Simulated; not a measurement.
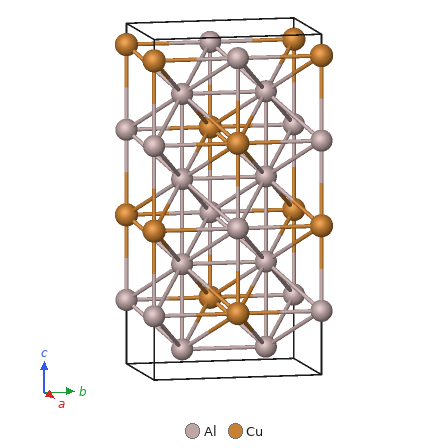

System: Al₃Cu, space group Pm-3m (No. 221). The picture shows the cell.

The given structure:
```xyz
16
Lattice="0.0000 0.0000 -3.8891 -3.8891 3.8891 0.0000 7.7782 7.7782 0.0000" Properties=species:S:1:pos:R:3 pbc="T T T"
Al   -0.4861    5.3475   -1.9446
Al    3.4030    5.3475   -1.9446
Al    3.4030    9.2367   -1.9446
Al   -0.4861    1.4584   -1.9446
Al   -2.4307    3.4030   -1.9446
Al    1.4584    3.4030   -1.9446
Al    1.4584    7.2921   -1.9446
Al    5.3475    7.2921   -1.9446
Al    1.4584    1.4584    0.0000
Al    1.4584    5.3475    0.0000
Al    5.3475    5.3475    0.0000
Al    5.3475    9.2367    0.0000
Cu   -0.4861    3.4030   -3.8891
Cu    3.4030    3.4030   -3.8891
Cu    3.4030    7.2921   -3.8891
Cu    7.2921    7.2921   -3.8891
```

How it was computed, with an electronic-structure code: rigid opening of a crystal across a plane by lengthening cell vector c along the normal, one cut a cell, unrelaxed, by plane-wave density functional theory with PAW datasets, free energies less that of the undisturbed cell; scalar-relativistic. Level: r2SCAN, no spin polarisation.

wave cutoff 500 eV; k mesh 12×9×5; occupations Gaussian; smearing width 0.15 eV; k shift (0, 0, 0) (mesh steps); start relaxed; height of the cut 0 (fraction of cell vector c).

Describe the result: the separation energy and traction against opening. The opening takes the values 0.0, 0.5, 1.0, 3.0 Å.

The separation energy rises from 0.0 mJ/m² at opening 0.0 Å to 2117.0 mJ/m² at 3.0 Å. The traction goes from 0.22 GPa at opening 0.0 Å to 1.66 GPa at 3.0 Å, not monotonically, with a high of 13.12 GPa at 0.5 Å.

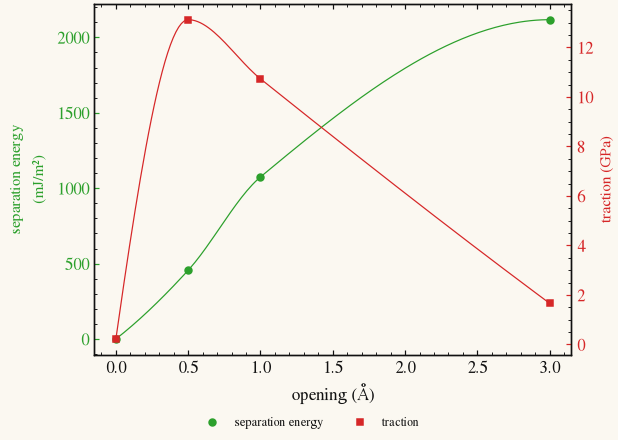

Run times: 4 of the runs behind this (r2SCAN single point; inputs of 16 atoms) took 2.7 to 4.8 min of wall time each, on 2 threads of Arm Neoverse V1. Launch command: `dft run input.yaml --threads 2 --pin off --max-ram 5120MiB --backend cpu --events-out ev --progress --plain --runs-dir out`. The hosts were shared, and the program was a development build.
